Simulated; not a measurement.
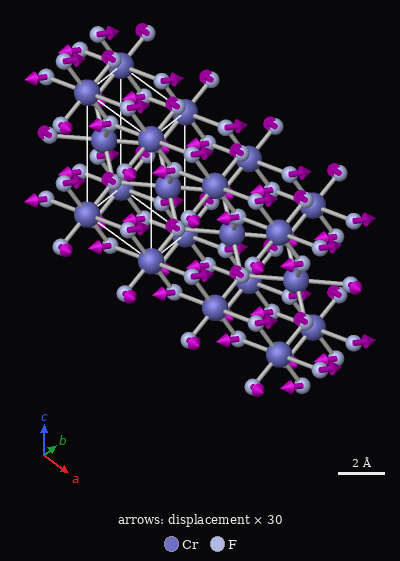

This is a relaxation of crystalline CrF2 (set up in P2_1/c). The starting structure is drawn; purple arrows show the displacements (the part carried along by the change of the cell is left out), 30 times their true length.

Style: ball-and-stick. Shown: the cell of the calculation, repeated 3 × 1 × 1 with one cell outlined, slightly off an axis.

Computed with DFT r2SCAN, scalar-relativistic, plane waves, PAW.

The input:
```yaml
crystal:
  lattice:
    - [3.5050009514, 0.0, 0.0]
    - [0.0, 4.718, 0.0]
    - [-2.9693197958, 0.0, 4.7015816168]
  atoms:
    - { symbol: Cr, position: [0.0, 0.0, 0.0], spin: 3.42 }
    - { symbol: Cr, position: [0.0, 0.5, 0.5], spin: 3.42 }
    - { symbol: F, position: [0.253, 0.297, 0.297] }
    - { symbol: F, position: [0.747, 0.797, 0.203] }
    - { symbol: F, position: [0.747, 0.703, 0.703] }
    - { symbol: F, position: [0.253, 0.203, 0.797] }
basis:
  ecutwfc: 500
kpoints:
  mp_grid: { grid: [10, 6, 6] }
hamiltonian:
  xc: r2scan
scf:
  occupations: { method: gaussian, width: 0.02 }
output:
  forces: true
  stress: true
  eigenvalues: true
  populations: true
magnetization:
  spin_polarized: true
relax:
  adjacent_minimum: "off"
  f_tol: 0.005
  max_steps: 80
  cell: { stress_tol: 0.05 }
```

Launched with:
```bash
dft run input.yaml --threads 1 --pin off --max-ram 2560MiB --backend cpu --events-out ev --progress --plain --runs-dir out
```

**Atoms of which element are displaced furthest, and by how much?**

Fluorine: up to 0.037 Å, against 0.000 Å for chromium.

**What did the optimiser do to the structure, and how much energy did it gain?**

The largest moves relative to the cell, 0.037 Å, are those of F3, F4, F5 and F6. F4 goes along [3 2 1]. Cr stays in place. The drawn cell changes as follows: a 3.505 → 3.580 Å (+2.1 %), b 4.718 → 4.662 Å (−1.2 %), c 5.561 → 5.508 Å (−0.9 %), β 122.3° → 121.8°; the volume changes by +0.5 %. Near-neighbour distances that change, for instance: Cr1–F4 2.427 → 2.493 Å, Cr1–F4 (another image) 2.012 → 1.985 Å, Cr1–F3 1.978 → 1.973 Å. The space group stays P2_1/c (No. 14). After 7 accepted moves (9 points after the start) the energy has fallen by 17.5 meV per cell of the calculation. The largest force component goes from 0.14 to 0.00088 eV/Å. The pressure goes from −0.76 to −0.01 GPa. At 2 points the geometry stayed and the basis and grid were re-selected for the new cell (energy shift of 0.1 meV per cell of the calculation at most each time). The run may lie on a higher electronic state than the lowest, so the end point isn't shown to be the ground-state structure. Cost: 17 min on 1 thread of Intel(R) Xeon(R) Platinum 8259CL CPU @ 2.50GHz (Skylake/Cascade Lake) (shared host), peak memory 1.1 GiB.
